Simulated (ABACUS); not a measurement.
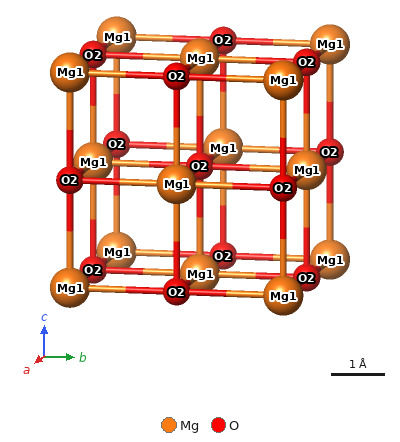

Fig. 1: The structure (ball-and-stick view of the cell 4 times as large as that of the calculation, set on its symmetry axes, seen slightly off an axis; atoms are numbered from 1 in the order of the input). Near neighbours in the crystal (not all of them lie inside the picture): Mg has 6 O at 2.10 Å; O has 6 Mg at 2.10 Å.

Band-structure run, with input and output: MgO

The run: band-structure run of MgO (2 atoms in the cell). Method and program: Kohn-Sham DFT of a periodic cell, WC, GBRV ultrasoft 1.5 PBE, no spin polarisation (ABACUS 3.10.1).

The structure derives from a Materials Project entry. It belongs to a series of runs on one base structure; here: bands on the converged density.

### Log
```
ABACUS v3.10.1

               Atomic-orbital Based Ab-initio Computation at UStc

 ------------------------------------------------------------------------------------

 READING GENERAL INFORMATION
                           global_out_dir = OUT.MgO/
                           global_in_card = INPUT
                               pseudo_dir = ./
                              orbital_dir =
                                    DSIZE = 4
                                    GSIZE = 1

 READING UNITCELL INFORMATION
                                    ntype = 2
                  lattice constant (Bohr) = 1.88973
              lattice constant (Angstrom) = 1

 READING ATOM TYPE 1
                               atom label = Mg
                      L=0, number of zeta = 1
                      L=1, number of zeta = 1
                      L=2, number of zeta = 1
             number of atom for this type = 1

 READING ATOM TYPE 2
                               atom label = O
                      L=0, number of zeta = 1
                      L=1, number of zeta = 1
                      L=2, number of zeta = 1
             number of atom for this type = 1

                        TOTAL ATOM NUMBER = 2
DIRECT COORDINATES
    atom                   x                   y                   z     mag                  vx                  vy                  vz
taud_Mg1            0.0000000000        0.0000000000        0.0000000000  0.0000        0.0000000000        0.0000000000        0.0000000000
taud_O1            0.5000000000        0.5000000000        0.5000000000  0.0000        0.0000000000        0.0000000000        0.0000000000

                          Volume (Bohr^3) = 124.458
                             Volume (A^3) = 18.4427

 Lattice vectors: (Cartesian coordinate: in unit of a_0)
               -2.097                  +0              +2.097
                   +0              +2.097              +2.097
               -2.097              +2.097                  +0
 Reciprocal vectors: (Cartesian coordinate: in unit of 2 pi/a_0)
            -0.238436           -0.238436           +0.238436
            +0.238436           +0.238436           +0.238436
            -0.238436           +0.238436           -0.238436
 The esolver type has been set to : ksdft_pw

                PAO radial cut off (Bohr) = 10

 Read in pseudopotential file is mg_pbe_v1.4.uspp.F.UPF
                     pseudopotential type = US
          exchange-correlation functional = PBE
                 nonlocal core correction = 0
                        valence electrons = 10
                                     lmax = 2
                           number of zeta = 3
                     number of projectors = 7
                           L of projector = 0
                           L of projector = 0
                           L of projector = 0
                           L of projector = 1
                           L of projector = 1
                           L of projector = 2
                           L of projector = 2
 XC functional updated to : wc
          exchange-correlation functional = WC
                PAO radial cut off (Bohr) = 10

 Read in pseudopotential file is o_pbe_v1.2.uspp.F.UPF
                     pseudopotential type = US
          exchange-correlation functional = PBE
                 nonlocal core correction = 1
                        valence electrons = 6
                                     lmax = 2
                           number of zeta = 2
                     number of projectors = 5
                           L of projector = 0
                           L of projector = 0
                           L of projector = 1
                           L of projector = 1
                           L of projector = 2
 XC functional updated to : wc
          exchange-correlation functional = WC
     initial pseudo atomic orbital number = 9

 SETUP THE ELECTRONS NUMBER
            electron number of element Mg = 10
      total electron number of element Mg = 10
             electron number of element O = 6
       total electron number of element O = 6
            AUTOSET number of electrons:  = 16
                           occupied bands = 8
                                   NBANDS = 18
                                   NLOCAL = 18

%%%%%%%%%%%%%%%%%%%%%%%%%%%%%%%%%%%%%%%%%%%%%%%%%%%%%%%%%%%%%%%%%%%%%%%%%%%%%%%%%%%%%%%%%%%%%%%%%%%%%%%%%%
 Warning: the number of valence electrons in pseudopotential > 2 for Mg: [Ne] 3s2
 Pseudopotentials with additional electrons can yield (more) accurate outcomes, but may be less efficient.
 If you're confident that your chosen pseudopotential is appropriate, you can safely ignore this warning.
%%%%%%%%%%%%%%%%%%%%%%%%%%%%%%%%%%%%%%%%%%%%%%%%%%%%%%%%%%%%%%%%%%%%%%%%%%%%%%%%%%%%%%%%%%%%%%%%%%%%%%%%%%

 SETUP THE PLANE WAVE BASIS
 energy cutoff for charge/potential (unit:Ry) = 160
            fft grid for charge/potential = [ 24, 24, 24 ]
                        fft grid division = [ 1, 1, 1 ]
        big fft grid for charge/potential = [ 32, 32, 32 ]
                                     nbxx = 32768
                                     nrxx = 13824

 SETUP PLANE WAVES FOR CHARGE/POTENTIAL
                    number of plane waves = 4279
                         number of sticks = 349

 PARALLEL PW FOR CHARGE/POTENTIAL
     PROC   COLUMNS(POT)             PW
        1            349           4279
 --------------- sum -------------------
        1            349           4279
                            number of |g| = 86
                                  max |g| = 14.2697
                                  min |g| = 0

 energy cutoff for dense charge/potential (unit:Ry) = 320
      fft grid for dense charge/potential = [ 32, 32, 32 ]
                                     nrxx = 32768

 SETUP PLANE WAVES FOR dense CHARGE/POTENTIAL
                    number of plane waves = 12039
                         number of sticks = 685

 PARALLEL PW FOR dense CHARGE/POTENTIAL
     PROC   COLUMNS(POT)             PW
        1            685          12039
 --------------- sum -------------------
        1            685          12039
                            number of |g| = 171
                                  max |g| = 28.8238
                                  min |g| = 0

----------- Double Check Mixing Parameters Begin ------------
mixing_type: broyden
mixing_beta: 0.7
mixing_gg0: 1
mixing_gg0_min: 0.1
mixing_ndim: 8
----------- Double Check Mixing Parameters End ------------

 SETUP K-POINTS
                                    nspin = 1
                                   nkstot = 102
K-POINTS DIRECT COORDINATES
 KPOINTS    DIRECT_X    DIRECT_Y    DIRECT_Z  WEIGHT
       1  0.00000000  0.00000000  0.00000000  1.0000
       2  0.05000000  0.00000000  0.05000000  1.0000
       3  0.10000000  0.00000000  0.10000000  1.0000
       4  0.15000000  0.00000000  0.15000000  1.0000
       5  0.20000000  0.00000000  0.20000000  1.0000
       6  0.25000000  0.00000000  0.25000000  1.0000
       7  0.30000000  0.00000000  0.30000000  1.0000
       8  0.35000000  0.00000000  0.35000000  1.0000
       9  0.40000000  0.00000000  0.40000000  1.0000
      10  0.45000000  0.00000000  0.45000000  1.0000
      11  0.50000000  0.00000000  0.50000000  1.0000
      12  0.50000000  0.02500000  0.52500000  1.0000
      13  0.50000000  0.05000000  0.55000000  1.0000
      14  0.50000000  0.07500000  0.57500000  1.0000
      15  0.50000000  0.10000000  0.60000000  1.0000
      16  0.50000000  0.12500000  0.62500000  1.0000
      17  0.50000000  0.15000000  0.65000000  1.0000
      18  0.50000000  0.17500000  0.67500000  1.0000
      19  0.50000000  0.20000000  0.70000000  1.0000
      20  0.50000000  0.22500000  0.72500000  1.0000
      21  0.50000000  0.25000000  0.75000000  1.0000
      22  0.48750000  0.26250000  0.75000000  1.0000
      23  0.47500000  0.27500000  0.75000000  1.0000
      24  0.46250000  0.28750000  0.75000000  1.0000
      25  0.45000000  0.30000000  0.75000000  1.0000
      26  0.43750000  0.31250000  0.75000000  1.0000
      27  0.42500000  0.32500000  0.75000000  1.0000
      28  0.41250000  0.33750000  0.75000000  1.0000
      29  0.40000000  0.35000000  0.75000000  1.0000
      30  0.38750000  0.36250000  0.75000000  1.0000
[... 72 further k points ...]

           k-point number in this process = 26
       minimum distributed K point number = 25

[... K-POINTS CARTESIAN COORDINATES: 26 rows ...]

[... K-POINTS DIRECT COORDINATES: 26 rows ...]

 SETUP PLANE WAVES FOR WAVE FUNCTIONS
     energy cutoff for wavefunc (unit:Ry) = 40
              fft grid for wave functions = [ 24, 24, 24 ]
                    number of plane waves = 749
                         number of sticks = 109

 PARALLEL PW FOR WAVE FUNCTIONS
     PROC   COLUMNS(POT)             PW
        1            109            749
 --------------- sum -------------------
        1            109            749

 SETUP NONLOCAL PSEUDOPOTENTIALS IN PLANE WAVE BASIS
 Mg non-local projectors:
 projector 1 L=0
 projector 2 L=0
 projector 3 L=0
 projector 4 L=1
 projector 5 L=1
 projector 6 L=2
 projector 7 L=2
 O non-local projectors:
 projector 1 L=0
 projector 2 L=0
 projector 3 L=1
 projector 4 L=1
 projector 5 L=2
      TOTAL NUMBER OF NONLOCAL PROJECTORS = 32

 Init Non-Local PseudoPotential table :
 Init Non-Local-Pseudopotential done.

                                     npwx = 540

 Make real space PAO into reciprocal space.
       max mesh points in Pseudopotential = 713
     dq(describe PAO in reciprocal space) = 0.01
                                    max q = 763

 number of pseudo atomic orbitals for Mg is 3
WARNING: norm of atomic wavefunction # 3 of atomic type Mg is 0.999933, renormalized

 number of pseudo atomic orbitals for O is 2

 -------------------------------------------
 NONSELF-CONSISTENT
 -------------------------------------------
                                 init_chg = file
 try to read charge from file
 Read in the charge density: OUT.MgO//MgO-CHARGE-DENSITY.restart

 PW ALGORITHM --------------- ION=   1  ELEC=   1--------------------------------
 k(1/102) Iter steps (avg)=8 threshold=1e-07
 k(2/102) Iter steps (avg)=9 threshold=1e-07
 k(3/102) Iter steps (avg)=8 threshold=1e-07
 k(4/102) Iter steps (avg)=8 threshold=1e-07
 k(5/102) Iter steps (avg)=9 threshold=1e-07
 k(6/102) Iter steps (avg)=10 threshold=1e-07
 k(7/102) Iter steps (avg)=10 threshold=1e-07
 k(8/102) Iter steps (avg)=14 threshold=1e-07
 k(9/102) Iter steps (avg)=14 threshold=1e-07
 k(10/102) Iter steps (avg)=15 threshold=1e-07
 k(11/102) Iter steps (avg)=13 threshold=1e-07
 k(12/102) Iter steps (avg)=14 threshold=1e-07
 k(13/102) Iter steps (avg)=16 threshold=1e-07
 k(14/102) Iter steps (avg)=22 threshold=1e-07
 k(15/102) Iter steps (avg)=14 threshold=1e-07
 k(16/102) Iter steps (avg)=26 threshold=1e-07
 k(17/102) Iter steps (avg)=19 threshold=1e-07
 k(18/102) Iter steps (avg)=18 threshold=1e-07
 k(19/102) Iter steps (avg)=15 threshold=1e-07
 k(20/102) Iter steps (avg)=13 threshold=1e-07
 k(21/102) Iter steps (avg)=14 threshold=1e-07
 k(22/102) Iter steps (avg)=14 threshold=1e-07
 k(23/102) Iter steps (avg)=13 threshold=1e-07
 k(24/102) Iter steps (avg)=14 threshold=1e-07
 k(25/102) Iter steps (avg)=14 threshold=1e-07
 k(26/102) Iter steps (avg)=13 threshold=1e-07
[... levels at 26 k points of this process ...]

 Density error is 0.00000000000
                          Error Threshold = 1.00000000000e-07
----------------------------------------------------------
     Energy           Rydberg                 eV
----------------------------------------------------------
 E_KohnSham     -157.6949647066      -2145.5500659190
 E_KS(sigma->0) -157.6949647066      -2145.5500659190
 E_Harris       -157.6949647066      -2145.5500659190
 E_band         -21.7316758278       -295.6746183471
 E_one_elec     -86.1822363501       -1172.5694807436
 E_Hartree      47.9411400937        652.2726738902
 E_xc           -24.2791027592       -330.3341398523
 E_Ewald        -95.1747656911       -1294.9191192132
 E_entropy(-TS) 0.0000000000         0.0000000000
 E_descf        0.0000000000         0.0000000000
 E_exx          0.0000000000         0.0000000000
 E_Fermi        0.7665498214         10.4294453724
----------------------------------------------------------

 charge density convergence is achieved
 final etot is -2145.5500659 eV
 EFERMI = 10.429445372 eV

 STATE ENERGY(eV) AND OCCUPATIONS    NSPIN == 1
 1/26 kpoint (Cartesian) = 0.0000 0.0000 0.0000 (531 pws)
       1       -64.1969      0.0196078
       2       -30.9425      0.0196078
       3       -30.9425      0.0196078
       4       -30.9425      0.0196078
       5       -9.42975      0.0196078
       6        7.85987      0.0196078
       7        7.85987      0.0196078
       8        7.85987      0.0196078
       9        12.6253    1.65608e-21
      10        23.6013        0.00000
      11        23.6013        0.00000
      12        23.6013        0.00000
      13        27.4574        0.00000
      14        29.3506        0.00000
      15        29.3506        0.00000
      16        32.4109        0.00000
      17        32.4109        0.00000
      18        32.4109        0.00000

 2/26 kpoint (Cartesian) = -0.023844 0.0000 0.0000 (532 pws)
       1       -64.1966      0.0196078
       2       -30.9446      0.0196078
       3       -30.9432      0.0196078
       4       -30.9432      0.0196078
       5       -9.39151      0.0196078
       6        7.64927      0.0196078
       7        7.81891      0.0196078
       8        7.81891      0.0196078
       9        12.8615    1.47081e-23
      10        23.0396        0.00000
      11        23.6942        0.00000
      12        23.6942        0.00000
      13        28.1890        0.00000
      14        28.7287        0.00000
      15        29.4282        0.00000
      16        32.5269        0.00000
      17        32.5269        0.00000
      18        32.9540        0.00000

 3/26 kpoint (Cartesian) = -0.047687 0.0000 0.0000 (532 pws)
       1       -64.1957      0.0196078
       2       -30.9509      0.0196078
       3       -30.9454      0.0196078
       4       -30.9454      0.0196078
       5       -9.28018      0.0196078
       6        7.12470      0.0196078
       7        7.70270      0.0196078
       8        7.70270      0.0196078
       9        13.4647    8.48736e-29
      10        21.9494        0.00000
      11        23.9592        0.00000
      12        23.9592        0.00000
      13        27.4724        0.00000
      14        29.6599        0.00000
      15        29.7888        0.00000
      16        32.8778        0.00000
      17        32.8778        0.00000
      18        33.9710        0.00000

 4/26 kpoint (Cartesian) = -0.071531 0.0000 0.0000 (540 pws)
       1       -64.1943      0.0196078
       2       -30.9605      0.0196078
       3       -30.9488      0.0196078
       4       -30.9488      0.0196078
       5       -9.10574      0.0196078
       6        6.46461      0.0196078
       7        7.52905      0.0196078
       8        7.52905      0.0196078
       9        14.2600    1.04814e-35
      10        20.8237        0.00000
      11        24.3594        0.00000
      12        24.3594        0.00000
      13        26.0717        0.00000
      14        30.0432        0.00000
      15        31.7636        0.00000
      16        33.4693        0.00000
      17        33.4693        0.00000
      18        34.9433        0.00000

 5/26 kpoint (Cartesian) = -0.095374 0.0000 0.0000 (536 pws)
       1       -64.1925      0.0196078
       2       -30.9721      0.0196078
       3       -30.9532      0.0196078
       4       -30.9532      0.0196078
       5       -8.88423      0.0196078
       6        5.78972      0.0196078
       7        7.32177      0.0196078
       8        7.32177      0.0196078
       9        15.1280    3.02761e-43
      10        19.7959    8.64238e-84
      11        24.6905        0.00000
      12        24.8442        0.00000
      13        24.8442        0.00000
      14        30.5724        0.00000
      15        33.9797        0.00000
      16        34.3012        0.00000
      17        34.3012        0.00000
      18        35.6150        0.00000

 6/26 kpoint (Cartesian) = -0.11922 0.0000 0.0000 (528 pws)
       1       -64.1905      0.0196078
       2       -30.9846      0.0196078
       3       -30.9580      0.0196078
       4       -30.9580      0.0196078
       5       -8.63668      0.0196078
       6        5.16813      0.0196078
       7        7.10532      0.0196078
       8        7.10532      0.0196078
       9        15.9906    9.74023e-51
      10        18.9060    4.63561e-76
      11        23.4219        0.00000
      12        25.3604        0.00000
      13        25.3604        0.00000
      14        31.2375        0.00000
      15        35.3506        0.00000
      16        35.3506        0.00000
      17        35.7735        0.00000
      18        36.3969        0.00000

[... levels at 20 further k points ...]

 --------------------------------------------
 !FINAL_ETOT_IS -2145.550065918999 eV
 --------------------------------------------

 Output bands in file: OUT.MgO/BANDS_1.dat
```

The run was set up as follows.

### Input
```
INPUT_PARAMETERS
suffix              MgO
calculation         nscf
basis_type          pw
pseudo_dir          ./
symmetry            -1
dft_functional      wc
ecutwfc             40.0
pseudo_rcut         10
nspin               1
nbands              18
ks_solver           dav
smearing_method     fd
smearing_sigma      0.00367493
scf_thr             1e-08
scf_nmax            100
mixing_type         broyden
mixing_beta         0.7
ecutrho             320.0
init_chg            file
pw_diag_thr         1e-07
out_band            1
kpar                4
```

### File STRU
```
ATOMIC_SPECIES
Mg 24.3050 mg_pbe_v1.4.uspp.F.UPF
O 15.9990 o_pbe_v1.2.uspp.F.UPF

LATTICE_CONSTANT
1.8897261246

LATTICE_VECTORS
-2.0970013927 0.0000000000 2.0970013927
0.0000000000 2.0970013927 2.0970013927
-2.0970013927 2.0970013927 0.0000000000

ATOMIC_POSITIONS
Direct

Mg
0.0
1
0.0000000000 0.0000000000 0.0000000000 1 1 1

O
0.0
1
0.5000000000 0.5000000000 0.5000000000 1 1 1
```

### File KPT
```
K_POINTS
12
Line
0.00000000 0.00000000 0.00000000 10 // G
0.50000000 0.00000000 0.50000000 10 // X
0.50000000 0.25000000 0.75000000 10 // W
0.37500000 0.37500000 0.75000000 10 // K
0.00000000 0.00000000 0.00000000 10 // G
0.50000000 0.50000000 0.50000000 10 // L
0.62500000 0.25000000 0.62500000 10 // U
0.50000000 0.25000000 0.75000000 10 // W
0.50000000 0.50000000 0.50000000 10 // L
0.37500000 0.37500000 0.75000000 1 // K
0.62500000 0.25000000 0.62500000 10 // U
0.50000000 0.00000000 0.50000000 1 // X
```

Command:
```bash
OMP_NUM_THREADS=1 mpirun -np 4 abacus > log
```

### Key numbers

| quantity | value |
| --- | --- |
| outcome | converged |
| space group (tolerance 0.01 Å) | Fm-3m (225) |
| electrons treated | 16 |
| Fermi energy of the self-consistent step | 10.269 eV |
| gap on the band path | 4.77 eV |
| hardware | 4 threads of Intel Xeon (Sapphire Rapids), 16 GiB of memory available, shared host |
| wall time | 2.1 s (CPU time 8.1 s) |
| peak memory | 0.4 GiB |
